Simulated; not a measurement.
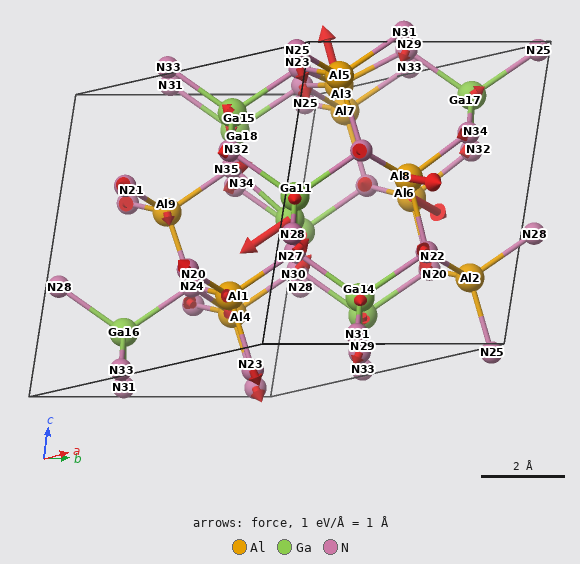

Starting geometry of a defect cell of composition Al$_{9}$Ga$_{9}$N$_{17}$ (cell charge +3) with the computed forces as red arrows. The picture is a ball-and-stick view of the cell of the calculation (origin shifted), seen from a free direction.

Case: N vacancy (site c), charge +3, atoms relaxed at the host's cell.

Level of theory: DFT PBE, scalar-relativistic, plane waves, PAW. Settings: plane-wave cutoff 420 eV; k-point mesh 2 × 2 × 2; occupations gaussian; smearing width 0.01 eV; mesh shifted by (0.5, 0.5, 0.5); no spin polarisation; atoms relaxed in a fixed cell; force threshold 0.025 eV/Å; at most 45 steps.

Q: Is this structure relaxed? If not, where do the atoms go?

A: It isn't relaxed: the largest force vector, on Al atoms, is 1.54 eV/Å. The final displacements follow the starting forces only in part (cosine between the two patterns 0.77). Over 4 geometry steps the energy falls by 0.600 eV per cell of the calculation. The largest force component goes from 1.5 to 0.012 eV/Å. A Ga atom moves most: 0.26 Å along [−1 −1 −1]. By element the largest moves are Ga 0.26 Å, Al 0.18 Å, N 0.04 Å. The lattice vectors keep their values. Near-neighbour distances that change, for instance: Ga–N 2.004 → 2.039 Å, Al–N 1.855 → 1.826 Å, Ga–N 1.901 → 1.878 Å, Al–N 1.919 → 1.937 Å. Among the angles between lasting bonds that change: Al–N–Ga 103.3° → 96.5°, Al–N–Ga 117.2° → 122.4°, Al–N–Al 104.6° → 99.9°. Cost: 34 s on 4 threads of Arm Neoverse V2 (shared host), peak memory 0.9 GiB.

Limits of the set-up: the periodic images lie only 7.5 Å apart, so the values are limited by the cell's size; the cell is charged, on a uniform background, and energies carry no finite-size correction.
